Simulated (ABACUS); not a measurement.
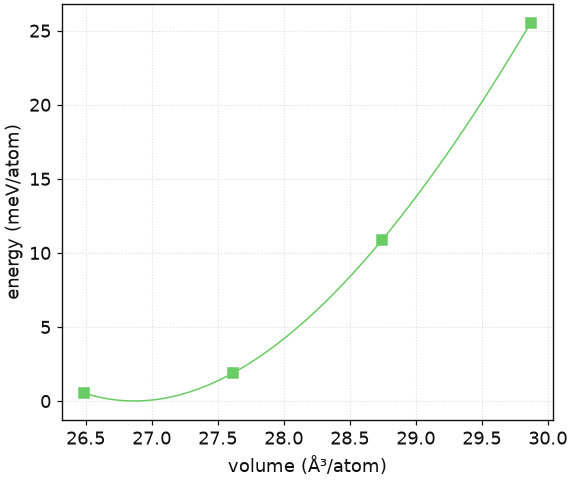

Plotted: energy against volume.

How it was computed, with ABACUS 3.10.1: DFT in plane waves or numerical atomic orbitals with pseudopotentials, no spin polarisation; energies at scaled volumes of the given cell, shape and fractions fixed, counted from the fit's minimum, third-order Birch-Murnaghan fit. Level: PBEsol.

Q: For which of these solids was it computed?
A. AgI, F-43m (No. 216)
B. InAs, Fm-3m (No. 225)
C. TlCl, Pm-3m (No. 221)

A: C, TlCl: energy from 0.54 meV/atom to 25.52 meV/atom, V0 26.87 Å³/atom, B0 30.9 GPa. The others give: InAs, energy from 0.66 meV/atom to 54.61 meV/atom, V0 22.65 Å³/atom, B0 72.7 GPa; AgI, energy from 0.62 meV/atom to 14.48 meV/atom, V0 33.66 Å³/atom, B0 34.6 GPa.

For TlCl, limits of the calculation: spin-orbit coupling left out, heavy elements.

Cost: 15 timed runs behind this (PBEsol equation of state; inputs of 2 atoms) took 3.6 to 54 s of wall time each (median 10 s), on 4 MPI ranks of AMD EPYC 7R43 (Zen 3) or Intel Xeon Platinum 8488C (Sapphire Rapids). The hosts were shared, so the times are rough.
